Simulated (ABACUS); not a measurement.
**Single-point calculation, with input and output: MnWO4 (part 3 of 4)**

Continued. System: MnWO4 (12 atoms in the cell). Method: Kohn-Sham DFT of a periodic cell, PBE, PseudoDojo NC SR 0.4.1 PBE standard, no spin polarisation (ABACUS 3.10.1); cutoff 1360.57 eV, 4×3×4 k-mesh, fermi-dirac of 0.05 eV. The structure derives from an entry of the Crystallography Open Database. It belongs to a series of runs on one base structure; here: magnetic_order = no spin.

Geometry of the input (Å; fractional positions):
```
4.8238  0.0000  0.0000
0.0000  5.7504  0.0000
-0.1028  0.0000  4.9890
W  -0.0000  0.8147  0.7500
W  0.0000  0.1853  0.2500
Mn 0.5000  0.3134  0.7500
Mn 0.5000  0.6866  0.2500
O  0.2132  0.8974  0.4394
O  0.7868  0.1026  0.5606
O  0.7868  0.8974  0.0606
O  0.2132  0.1026  0.9394
O  0.2524  0.6293  0.8918
O  0.7476  0.3707  0.1082
O  0.7476  0.6293  0.6082
O  0.2524  0.3707  0.3918
```

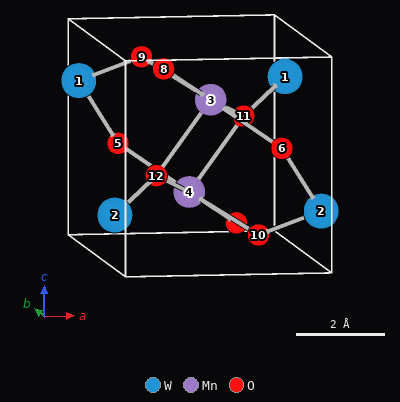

The input geometry (ball-and-stick view of the cell of the calculation, seen slightly off an axis; atoms are numbered from 1 in the order of the input). An atom can appear more than once, as a periodic image.

**Log, continued**
```
 STATE ENERGY(eV) AND OCCUPATIONS    NSPIN == 1
 1/20 kpoint (Cartesian) = 0.0000 0.0000 0.0000 (3933 pws)
       1       -68.1724      0.0416667
       2       -68.1712      0.0416667
       3       -65.3271      0.0416667
       4       -65.3213      0.0416667
       5       -37.0038      0.0416667
       6       -37.0025      0.0416667
       7       -36.9079      0.0416667
       8       -36.8998      0.0416667
       9       -36.8854      0.0416667
      10       -36.8779      0.0416667
      11       -29.7976      0.0416667
      12       -29.7849      0.0416667
      13       -29.7097      0.0416667
      14       -29.6284      0.0416667
      15       -29.5284      0.0416667
      16       -29.4501      0.0416667
      17       -9.42537      0.0416667
      18       -8.40112      0.0416667
      19       -8.19216      0.0416667
      20       -8.13608      0.0416667
      21       -8.12325      0.0416667
      22       -7.81649      0.0416667
      23       -7.53225      0.0416667
      24       -7.33258      0.0416667
      25        2.94972      0.0416667
      26        3.22227      0.0416667
      27        3.48120      0.0416667
      28        3.76261      0.0416667
      29        3.89535      0.0416667
      30        4.24932      0.0416667
      31        4.38831      0.0416667
      32        4.85975      0.0416667
      33        4.93958      0.0416667
      34        5.38494      0.0416667
      35        5.65483      0.0416667
      36        5.66807      0.0416667
      37        5.88518      0.0416667
      38        6.08743      0.0416667
      39        6.38050      0.0416667
      40        6.84165      0.0416667
      41        6.89268      0.0416667
      42        6.95939      0.0416667
      43        7.34142      0.0416667
      44        7.43215      0.0416667
      45        7.71954      0.0416667
      46        7.78454      0.0416667
      47        8.33431      0.0416667
      48        8.41884      0.0416667
      49        10.7072      0.0416582
      50        10.7097      0.0416578
      51        10.8172      0.0415904
      52        10.8233      0.0415805
      53        10.9011      0.0412613
      54        11.1464      0.0179124
      55        11.3457    0.000576096
      56        11.3807    0.000287977
      57        11.8566    2.12898e-08
      58        11.9987    1.24153e-09
      59        12.7891    1.69490e-16
      60        12.8820    2.63973e-17
      61        13.1794    6.90510e-20
      62        13.5070    9.84887e-23
      63        13.9114    3.02530e-26
      64        14.1918    1.10881e-28

 2/20 kpoint (Cartesian) = 0.051826 0.0000 0.0010675 (3941 pws)
       1       -68.1724      0.0833333
       2       -68.1712      0.0833333
       3       -65.3271      0.0833333
       4       -65.3213      0.0833333
       5       -37.0039      0.0833333
       6       -37.0025      0.0833333
       7       -36.9079      0.0833333
       8       -36.8998      0.0833333
       9       -36.8854      0.0833333
      10       -36.8778      0.0833333
      11       -29.7979      0.0833333
      12       -29.7856      0.0833333
      13       -29.7096      0.0833333
      14       -29.6284      0.0833333
      15       -29.5287      0.0833333
      16       -29.4503      0.0833333
      17       -9.29070      0.0833333
      18       -8.38393      0.0833333
      19       -8.34271      0.0833333
      20       -8.18793      0.0833333
      21       -8.03711      0.0833333
      22       -7.79053      0.0833333
      23       -7.50193      0.0833333
      24       -7.45145      0.0833333
      25        3.13961      0.0833333
      26        3.30441      0.0833333
      27        3.52636      0.0833333
      28        3.67540      0.0833333
      29        3.93079      0.0833333
      30        4.26944      0.0833333
      31        4.34657      0.0833333
      32        4.85880      0.0833333
      33        4.96628      0.0833333
      34        5.24705      0.0833333
      35        5.35906      0.0833333
      36        5.70839      0.0833333
      37        5.91682      0.0833333
      38        6.17164      0.0833333
      39        6.40790      0.0833333
      40        6.82301      0.0833333
      41        6.89918      0.0833333
      42        7.08989      0.0833333
      43        7.30476      0.0833333
      44        7.42129      0.0833333
      45        7.44333      0.0833333
      46        7.94910      0.0833333
      47        8.13914      0.0833333
      48        8.36219      0.0833333
      49        10.8028      0.0832190
      50        10.8409      0.0830888
      51        10.8585      0.0829858
      52        10.9813      0.0794575
      53        10.9912      0.0786566
      54        11.1002      0.0546069
      55        11.3628    0.000821050
      56        11.5333    2.73739e-05
      57        11.8732    3.05704e-08
      58        11.9243    1.09928e-08
      59        12.6883    2.54470e-15
      60        12.8184    1.88743e-16
      61        13.2288    5.13832e-20
      62        13.3714    2.96472e-21
      63        13.9736    1.74303e-26
      64        14.0925    1.61690e-27

 3/20 kpoint (Cartesian) = 0.10365 0.0000 0.0021350 (3944 pws)
       1       -68.1724      0.0416667
       2       -68.1712      0.0416667
       3       -65.3271      0.0416667
       4       -65.3213      0.0416667
       5       -37.0039      0.0416667
       6       -37.0025      0.0416667
       7       -36.9078      0.0416667
       8       -36.8998      0.0416667
       9       -36.8854      0.0416667
      10       -36.8778      0.0416667
      11       -29.7982      0.0416667
      12       -29.7862      0.0416667
      13       -29.7094      0.0416667
      14       -29.6284      0.0416667
      15       -29.5290      0.0416667
      16       -29.4504      0.0416667
      17       -9.10440      0.0416667
      18       -8.49674      0.0416667
      19       -8.34832      0.0416667
      20       -8.25680      0.0416667
      21       -7.99717      0.0416667
      22       -7.76157      0.0416667
      23       -7.57127      0.0416667
      24       -7.47627      0.0416667
      25        3.40082      0.0416667
      26        3.41039      0.0416667
      27        3.49517      0.0416667
      28        3.68937      0.0416667
      29        4.07370      0.0416667
      30        4.08465      0.0416667
      31        4.20366      0.0416667
      32        4.92798      0.0416667
      33        4.94453      0.0416667
      34        5.05920      0.0416667
      35        5.09639      0.0416667
      36        5.93581      0.0416667
      37        6.26724      0.0416667
      38        6.39262      0.0416667
      39        6.39958      0.0416667
      40        6.54409      0.0416667
      41        6.86462      0.0416667
      42        7.08128      0.0416667
      43        7.18133      0.0416667
      44        7.19305      0.0416667
      45        7.20291      0.0416667
      46        7.91696      0.0416667
      47        8.20523      0.0416667
      48        8.42175      0.0416667
      49        10.8943      0.0413127
      50        11.0081      0.0384572
      51        11.0195      0.0377139
      52        11.0560      0.0342284
      53        11.1334      0.0206012
      54        11.1341      0.0204508
      55        11.5204    1.77295e-05
      56        11.5436    1.11470e-05
      57        11.7206    3.23447e-07
      58        11.7765    1.05694e-07
      59        12.7333    5.17358e-16
      60        12.8571    4.34426e-17
      61        13.1461    1.34371e-19
      62        13.3117    4.89692e-21
      63        13.6595    4.65984e-24
      64        14.1735    1.60038e-28

 4/20 kpoint (Cartesian) = 0.0000 0.057967 0.0000 (3951 pws)
       1       -68.1723      0.0833333
       2       -68.1712      0.0833333
       3       -65.3271      0.0833333
       4       -65.3213      0.0833333
       5       -37.0039      0.0833333
       6       -37.0025      0.0833333
       7       -36.9077      0.0833333
       8       -36.9000      0.0833333
       9       -36.8854      0.0833333
      10       -36.8779      0.0833333
      11       -29.7972      0.0833333
      12       -29.7850      0.0833333
      13       -29.7073      0.0833333
      14       -29.6310      0.0833333
      15       -29.5281      0.0833333
      16       -29.4508      0.0833333
      17       -9.23476      0.0833333
      18       -8.66673      0.0833333
      19       -8.23169      0.0833333
      20       -8.13498      0.0833333
      21       -8.04158      0.0833333
      22       -7.86265      0.0833333
      23       -7.51517      0.0833333
      24       -7.30106      0.0833333
      25        3.29627      0.0833333
      26        3.49353      0.0833333
      27        3.65351      0.0833333
      28        3.67987      0.0833333
      29        3.81521      0.0833333
      30        4.16366      0.0833333
      31        4.44352      0.0833333
      32        4.64981      0.0833333
      33        4.67192      0.0833333
      34        5.33284      0.0833333
      35        5.35940      0.0833333
      36        5.62401      0.0833333
      37        6.10850      0.0833333
      38        6.26041      0.0833333
      39        6.65754      0.0833333
      40        6.75691      0.0833333
      41        6.85908      0.0833333
      42        7.20965      0.0833333
      43        7.21063      0.0833333
      44        7.26406      0.0833333
      45        7.48316      0.0833333
      46        7.48677      0.0833333
      47        8.13351      0.0833333
      48        8.36158      0.0833333
      49        10.6974      0.0833194
      50        10.7758      0.0832667
      51        10.7782      0.0832633
      52        10.9603      0.0807418
      53        11.0886      0.0587963
      54        11.1704      0.0265281
      55        11.4595    0.000119802
      56        11.5330    2.75630e-05
      57        11.8149    9.81801e-08
      58        11.8540    4.48899e-08
      59        12.7852    3.66513e-16
      60        12.9344    1.85408e-17
      61        13.2222    5.85868e-20
      62        13.4849    3.06390e-22
      63        13.9595    2.31355e-26
      64        14.0178    7.20533e-27

 5/20 kpoint (Cartesian) = 0.051826 0.057967 0.0010675 (3957 pws)
       1       -68.1723       0.166667
       2       -68.1712       0.166667
       3       -65.3271       0.166667
       4       -65.3213       0.166667
       5       -37.0039       0.166667
       6       -37.0025       0.166667
       7       -36.9077       0.166667
       8       -36.9000       0.166667
       9       -36.8854       0.166667
      10       -36.8779       0.166667
      11       -29.7976       0.166667
      12       -29.7855       0.166667
      13       -29.7073       0.166667
      14       -29.6308       0.166667
      15       -29.5284       0.166667
      16       -29.4510       0.166667
      17       -9.12850       0.166667
      18       -8.63053       0.166667
      19       -8.33438       0.166667
      20       -8.18609       0.166667
      21       -7.99210       0.166667
      22       -7.84760       0.166667
      23       -7.47936       0.166667
      24       -7.40543       0.166667
      25        3.17672       0.166667
      26        3.52911       0.166667
      27        3.61793       0.166667
      28        3.75926       0.166667
      29        3.92514       0.166667
      30        4.24289       0.166667
      31        4.30267       0.166667
      32        4.68375       0.166667
      33        5.04502       0.166667
      34        5.13464       0.166667
      35        5.37653       0.166667
      36        5.55452       0.166667
      37        5.93419       0.166667
      38        6.41128       0.166667
      39        6.57639       0.166667
      40        6.65411       0.166667
      41        6.81280       0.166667
      42        7.02225       0.166667
      43        7.24502       0.166667
      44        7.31117       0.166667
      45        7.50762       0.166667
      46        7.84870       0.166667
      47        8.05354       0.166667
      48        8.16384       0.166667
      49        10.7102       0.166631
      50        10.8227       0.166326
      51        10.9081       0.164808
      52        10.9653       0.160963
      53        11.1139      0.0984553
      54        11.1602      0.0606583
      55        11.3195     0.00385100
      56        11.5931    1.65624e-05
      57        11.8177    1.85636e-07
      58        12.0156    3.54240e-09
      59        12.7939    6.15323e-16
      60        12.9244    4.52405e-17
      61        13.0205    6.62448e-18
      62        13.5039    4.19432e-22
      63        13.7780    1.74316e-24
      64        14.0935    3.17307e-27

 6/20 kpoint (Cartesian) = 0.10365 0.057967 0.0021350 (3941 pws)
       1       -68.1723      0.0833333
       2       -68.1712      0.0833333
       3       -65.3271      0.0833333
       4       -65.3213      0.0833333
       5       -37.0039      0.0833333
       6       -37.0025      0.0833333
       7       -36.9076      0.0833333
       8       -36.9000      0.0833333
       9       -36.8854      0.0833333
      10       -36.8779      0.0833333
      11       -29.7981      0.0833333
      12       -29.7860      0.0833333
      13       -29.7072      0.0833333
      14       -29.6307      0.0833333
      15       -29.5287      0.0833333
      16       -29.4511      0.0833333
      17       -8.99029      0.0833333
      18       -8.58220      0.0833333
      19       -8.45897      0.0833333
      20       -8.22939      0.0833333
      21       -7.96136      0.0833333
      22       -7.82773      0.0833333
      23       -7.52814      0.0833333
      24       -7.44006      0.0833333
      25        2.92665      0.0833333
      26        3.53977      0.0833333
      27        3.76182      0.0833333
      28        3.95592      0.0833333
      29        4.14453      0.0833333
      30        4.25856      0.0833333
      31        4.29035      0.0833333
      32        4.80063      0.0833333
      33        4.81695      0.0833333
      34        5.10707      0.0833333
      35        5.34942      0.0833333
      36        5.74680      0.0833333
      37        5.87858      0.0833333
      38        6.05780      0.0833333
      39        6.39817      0.0833333
      40        6.60985      0.0833333
      41        6.86953      0.0833333
      42        7.13918      0.0833333
      43        7.24469      0.0833333
      44        7.31992      0.0833333
      45        7.38166      0.0833333
      46        7.86641      0.0833333
      47        8.08788      0.0833333
      48        8.31930      0.0833333
      49        10.8452      0.0830667
      50        10.8801      0.0827997
      51        10.9901      0.0787510
      52        11.0234      0.0748537
      53        11.1130      0.0495973
      54        11.1796      0.0233174
      55        11.3675    0.000747763
      56        11.4977    5.57425e-05
      57        11.6905    1.18198e-06
      58        11.8379    6.19766e-08
      59        12.9180    2.57387e-17
      60        12.9400    1.65676e-17
      61        13.0084    4.21466e-18
      62        13.3748    2.76964e-21
      63        13.8564    1.81763e-25
      64        13.9419    3.28589e-26

[... levels at 14 further k points ...]

 correction force for each atom along direction 1 is -2.17222e-14
 correction force for each atom along direction 2 is 8.77863e-14
 correction force for each atom along direction 3 is 4.67069e-14
------------------------------------------------------------------------------------------
 TOTAL-FORCE (eV/Angstrom)
------------------------------------------------------------------------------------------
                        W1         0.0000000000         3.8283675442         0.0000000000
                        W2         0.0000000000        -3.8283675442         0.0000000000
                       Mn1         0.0000000000         1.1287819852         0.0000000000
                       Mn2         0.0000000000        -1.1287819852         0.0000000000
                        O1         0.9740079808        -0.7612218006        -0.8982779416
                        O2        -0.9740079808         0.7612218006         0.8982779416
                        O3        -0.9740079808        -0.7612218006         0.8982779416
                        O4         0.9740079808         0.7612218006        -0.8982779416
                        O5         2.9148799036        -2.5161692569         1.9421756858
                        O6        -2.9148799036         2.5161692569        -1.9421756858
                        O7        -2.9148799036        -2.5161692569        -1.9421756858
                        O8         2.9148799036         2.5161692569         1.9421756858
------------------------------------------------------------------------------------------

----------------------------------------------------------------
 TOTAL-STRESS (KBAR)
----------------------------------------------------------------
        11.3429984985         0.0000000000        74.0664248673
         0.0000000000        19.8814971675         0.0000000000
        74.0664248673         0.0000000000       -33.1336223936
----------------------------------------------------------------
 TOTAL-PRESSURE: -0.636376 KBAR

 --------------------------------------------
 !FINAL_ETOT_IS -13654.3214335871070944 eV
 --------------------------------------------
```

**Standard output**
```
ABACUS v3.10.1

               Atomic-orbital Based Ab-initio Computation at UStc

%%%%%%%%%%%%%%%%%%%%%%%%%%%%%%%%%%%%%%%%%%%%%%%%%%%%%%%%%%%%%%%%%%%%%%%%%%%%%%%%%%%%%%%%%%%%%%%%%%%%%%%%%
 Warning: the number of valence electrons in pseudopotential > 6 for W: [Xe] 4f14 5d4 6s2
 Warning: the number of valence electrons in pseudopotential > 7 for Mn: [Ar] 3d5 4s2
 Pseudopotentials with additional electrons can yield (more) accurate outcomes, but may be less efficient.
 If you're confident that your chosen pseudopotential is appropriate, you can safely ignore this warning.
%%%%%%%%%%%%%%%%%%%%%%%%%%%%%%%%%%%%%%%%%%%%%%%%%%%%%%%%%%%%%%%%%%%%%%%%%%%%%%%%%%%%%%%%%%%%%%%%%%%%%%%%%

 UNIFORM GRID DIM        : 60 * 72 * 64
 UNIFORM GRID DIM(BIG)   : 12 * 18 * 16
 ---------------------------------------------------------
 Self-consistent calculations for electrons
 ---------------------------------------------------------
 SPIN    KPOINTS         PROCESSORS  THREADS     NBASE
 1       20              4           4           208
 ---------------------------------------------------------
 Use Systematically Improvable Atomic bases
 ---------------------------------------------------------
 ELEMENT ORBITALS        NBASE       NATOM       XC
 W       3s2p2d1f-7au    26          2
 Mn      3s2p2d1f-7au    26          2
 O       2s2p1d-6au      13          8
 ---------------------------------------------------------
 Initial plane wave basis and FFT box
 ---------------------------------------------------------
 -------------------------------------------
 SELF-CONSISTENT :
```

Run time: the PBE single point behind this (12 atoms in its input) needed 68 s (wall time) on 4 MPI ranks of Intel Xeon Platinum 8259CL (Skylake/Cascade Lake). The host was shared, so the time is rough.
